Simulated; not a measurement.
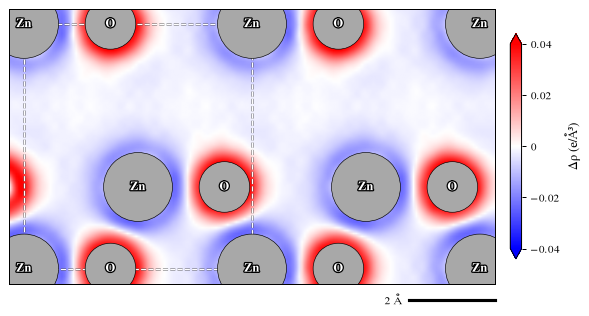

ZnO. Difference of the valence pseudo-densities of two functionals at the same geometry, on the (110) plane of the calculation cell: one of LDA and r2SCAN less the other.

Both computed with an electronic-structure code (plane waves, PAW), on the same k-point mesh. Grey discs cover the atomic cores.

Which was subtracted from which, and what does the map show?

Answer. It is r2SCAN less LDA. Against LDA, r2SCAN gives less density around Zn (−0.016 e/Å³ on average at 1.0 Å from the nucleus), more density around O (+0.024 e/Å³ on average at 0.7 Å from the nucleus) and a change of −0.014 e/Å³ at the midpoint of Zn–O.

Of two timed runs behind this (inputs of 4 atoms), the shorter needed 82 s of wall time and the longer 2 min, on one thread of Arm Neoverse V1. The hosts were shared, so the times are rough. The program was a development build.
